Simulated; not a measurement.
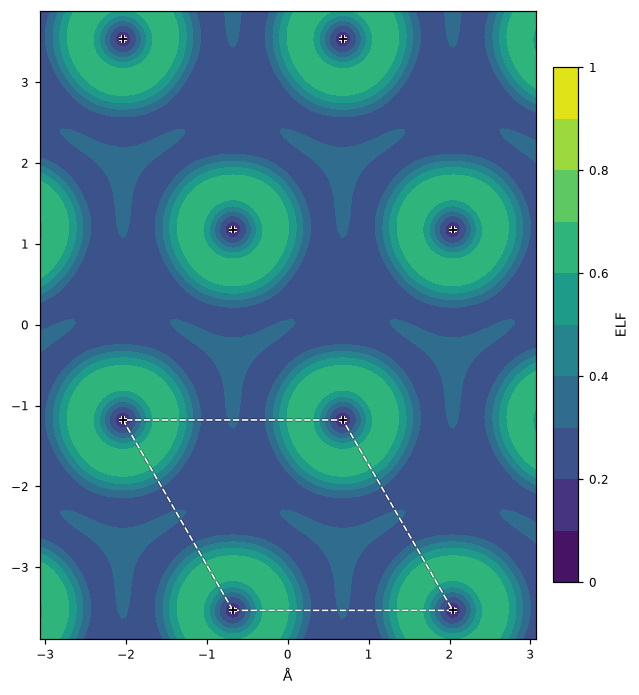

The electron localisation function on a plane through atoms (crosses mark nuclei in the plane).

All numbers below come from an electronic-structure code, DFT PBE, scalar-relativistic, plane waves, PAW.

Candidates:
A. Hf3N2, a = 3.23 Å, b = 3.23 Å, c = 23.39 Å, α = 90.00°, β = 90.00°, γ = 120.00°. Space group R-3m; a cell that goes back to a database of computed crystals (as listed there, or changed since), not necessarily the ambient phase.
B. MnSn19S20 (cell with a defect), a = 10.35 Å, b = 10.35 Å, c = 11.65 Å, α = 65.00°, β = 65.00°, γ = 69.71°. Spin-polarised.
C. Ru, a = 2.72 Å, b = 2.72 Å, c = 4.30 Å, α = 90.00°, β = 90.00°, γ = 120.00°. Space group P6₃/mmc; computed without spin polarisation.

> Which system is this?

Candidate C: Ru on the (001) plane of the conventional cell, which holds Ru. Ru–Ru (2.72 Å): the ELF is about 0.30 at the midpoint.

Timing: 3 timed runs behind this (inputs of 2 to 40 atoms) took 4.9 s to 3 min of wall time each, on 2 to 4 threads of various AMD EPYC and Intel Xeon processors. The hosts were shared with other jobs. The program was a development build.
